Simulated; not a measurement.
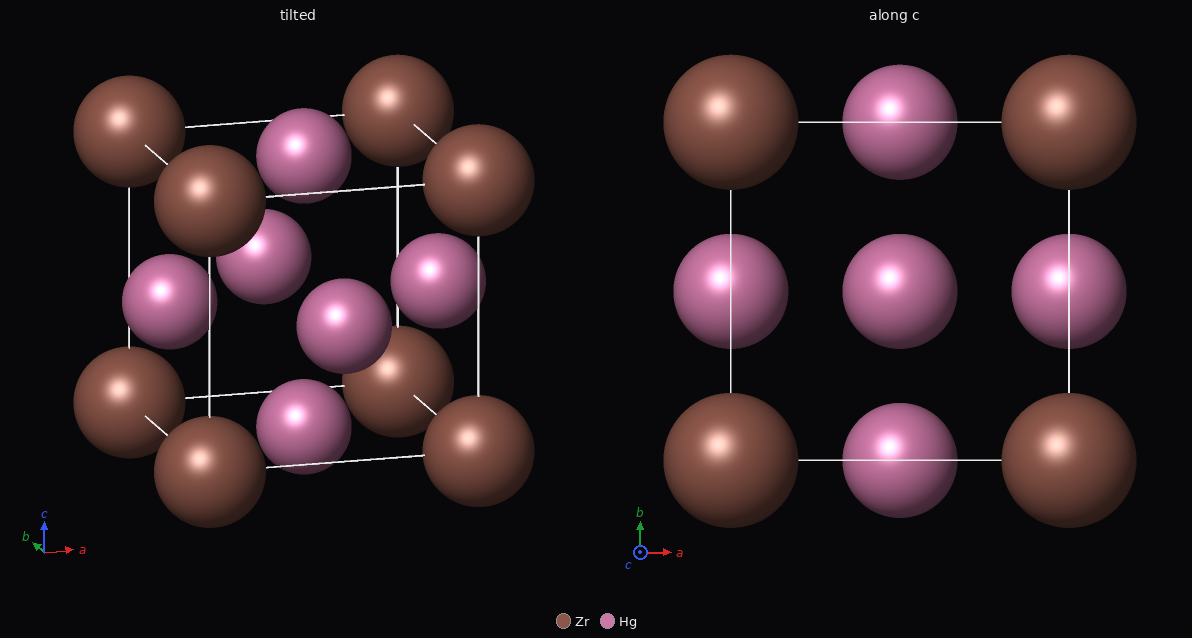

The figure gives a spheres-only picture of the atoms, viewed slightly off an axis and along the c axis. The parallelepiped is the conventional unit cell.

> What composition does the cell have?

ZrHg$_{3}$. The cell holds 1 Zr, 3 Hg, counting shared atoms by their share.

> What kind of lattice is this?

Primitive cubic.

> Identify the space group.

Pm-3m (No. 221), with Zr on 1a and Hg on 3c.

> Give the prototype.

Cu₃Au (L1₂) type.

The model was built from a structure as deposited in the Crystallography Open Database. The cell was then strained or its atoms displaced on purpose. An electronic-structure calculation with the program was run on it.

Timing: the run behind this (4 atoms in its input) took 11 s of wall time on one thread of Arm Neoverse V1, with a peak memory of 0.46 GiB. The host was shared with other jobs. The program was a development build.
